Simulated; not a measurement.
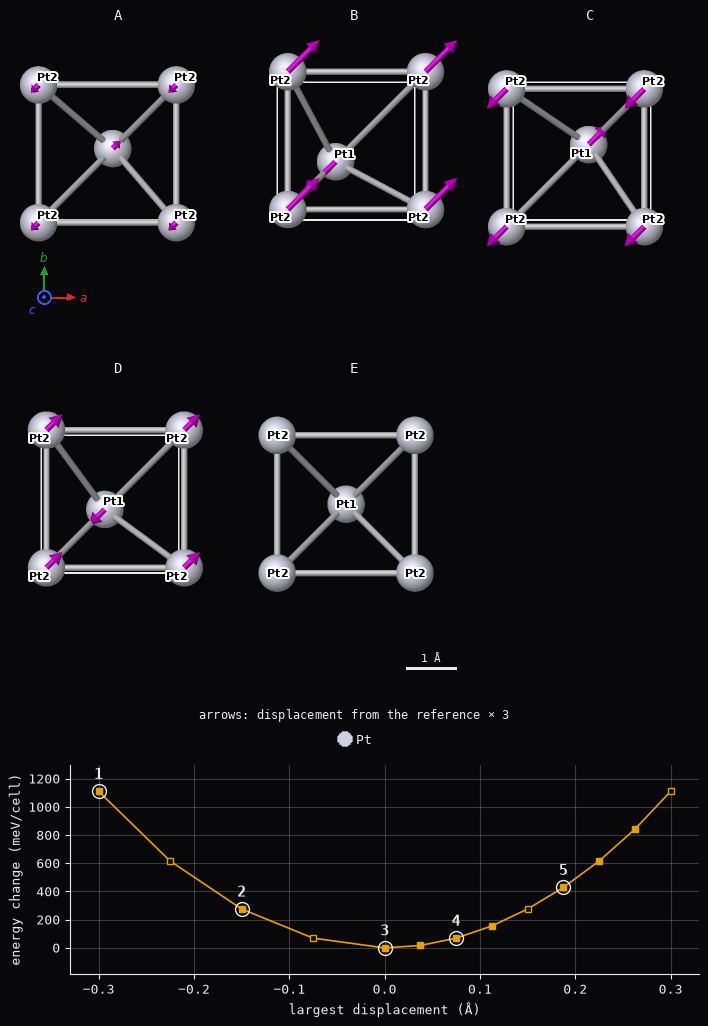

A scan of a crystal of Pt (Fm-3m): a normal mode of wave vector (0, 1/2, 1/2) of the primitive cell, folded into a doubled cell, (one arbitrary combination within a set of 2 degenerate modes) is frozen in with the cell fixed, the amplitude being the largest displacement of an atom. The frames are shuffled; the numbered points of the plot belong to them. Hollow markers are points alike by symmetry, not computed again. A ball-and-stick model of the cell of the calculation, seen along the c axis. Purple arrows: displacements from the reference.

Computed with an electronic-structure code, DFT PBEsol, scalar-relativistic, plane waves, PAW. Settings: plane-wave cutoff 420 eV; k-point mesh 18 × 18 × 12; occupations gaussian; smearing width 0.15 eV; no spin polarisation. Energies (free energies at the smearing named) are counted from the cell as listed in its source, which wasn't relaxed.

Q: Match the frames to the points.

A: Point 1 is frame B (the amplitude −0.30 Å, 1110 meV/cell); 2 is frame D (the amplitude −0.15 Å, 276 meV/cell); 3 is frame E (the amplitude 0.00 Å, 0 meV/cell); 4 is frame A (the amplitude 0.075 Å, 69 meV/cell); 5 is frame C (the amplitude 0.1875 Å, 429 meV/cell). The harmonic wavenumber of the mode is 131 cm⁻¹, a stable vibration. The lowest computed point lies at the amplitude 0.00 Å (0 meV/cell). The end points stand at 1110 meV/cell (−0.30 Å) and 1110 meV/cell (0.30 Å). The well is symmetric. At the highest point the shortest interatomic distance is 2.38 Å, against 2.77 Å in the reference.

Wall times, where recorded: PBEsol single point (9 runs, 2 atoms), 4.8 to 11 s each; PBEsol phonon run, 31 s. They ran on 2 threads of Arm Neoverse V2. Launch command: `dft run input.yaml --threads 2 --pin off --max-ram 5120MiB --backend cpu --events-out ev --progress --plain --runs-dir out`. Each time covers all that its run computed. The hosts were shared, and the program was a development build.
